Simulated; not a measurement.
System: SiO₂, space group Ama2 (No. 40).

Structure:
```cif
data_structure
_symmetry_space_group_name_H-M 'P 1'
_symmetry_Int_Tables_number 1
_cell_length_a 8.2528
_cell_length_b 5.0338
_cell_length_c 5.0338
_cell_angle_alpha 121.001
_cell_angle_beta 90.000
_cell_angle_gamma 90.000
_cell_volume 179.25
loop_
_atom_site_label
_atom_site_type_symbol
_atom_site_fract_x
_atom_site_fract_y
_atom_site_fract_z
_atom_site_occupancy
Si1 Si 0.93736 0.66900 0.33996 1
Si2 Si 0.43736 0.33996 0.66900 1
Si3 Si 0.56264 0.66900 0.33996 1
Si4 Si 0.06264 0.33996 0.66900 1
O1 O 0.00000 0.60372 0.60372 1
O2 O 0.54309 0.03208 0.46430 1
O3 O 0.25000 0.26079 0.57508 1
O4 O 0.45691 0.46430 0.03208 1
O5 O 0.75000 0.57508 0.26079 1
O6 O 0.04309 0.46430 0.03208 1
O7 O 0.50000 0.60372 0.60372 1
O8 O 0.95691 0.03208 0.46430 1
```

Calculation: infrared-active and silent optical phonons at the zone centre of an insulator with atoms at rest in the given cell, intensity summed over the level, zero macroscopic field, imaginary frequencies are negative; PAW. Level: LDA, no spin polarisation.

```csv
setting,value
wave cutoff,420 eV
k mesh,4×6×6
occupations,fixed
pressure,0 GPa
```

Describe the result: the infrared spectrum of the zone-centre phonons.

The strongest infrared line is at 1083.6 cm⁻¹, followed by 1093.5 (99 % of it), 1096.5 (97 % of it) and 436.3 (28 % of it).

```
frequency (cm⁻¹)  infrared ((D/Å)²/amu)
            30.4                      0
            58.8                  0.021
            89.0                  0.046
           122.7                  0.097
           198.7                      0
           273.0                  0.387
           276.1                  0.079
           290.1                  0.064
           317.8                  0.031
           321.1                      0
           360.3                  0.045
           375.2                  0.018
           409.1                   3.06
           410.3                   0.91
           428.3                      0
           436.3                   16.2
           440.6                   12.5
           455.7                   12.8
           486.9                      0
           716.9                  0.266
           770.6                      0
           771.1                   0.74
           777.1                   3.43
           781.3                   4.68
           803.5                   2.17
          1081.5                  0.897
          1083.6                   58.7
          1093.5                   57.9
          1094.3                      0
          1096.5                     57
          1129.0                  0.973
          1180.7                  0.078
          1205.9                      0
```

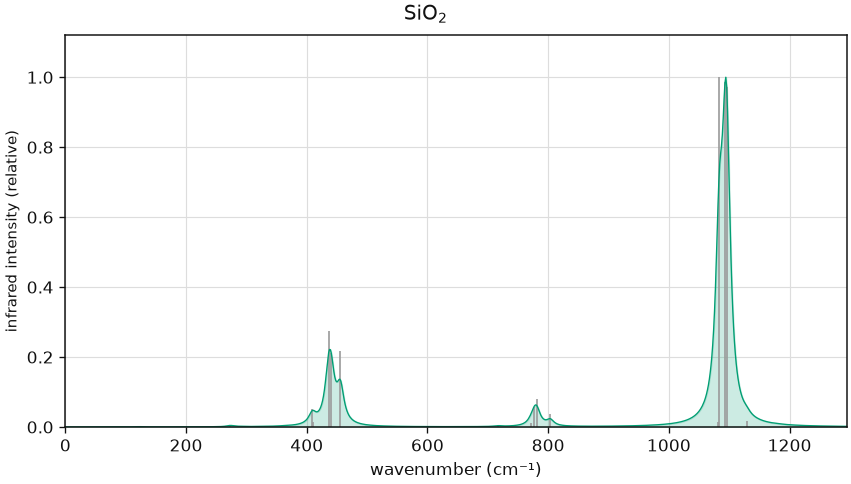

Lines are broadened by Lorentzians of 15 cm⁻¹ full width; the spectrum is scaled to its strongest line. These are zero-field (TO) frequencies; inactive modes don't show.

The LDA phonon run behind this needed 4.8 min of wall time on 4 threads of Intel Xeon Platinum 8259CL (Skylake/Cascade Lake), with a peak memory of 2.5 GiB. The command was `dft run input.yaml --threads 4 --pin off --max-ram 12288MiB --backend cpu --events-out ev --progress --plain --runs-dir out`. The host was shared with other jobs. The program was a development build.
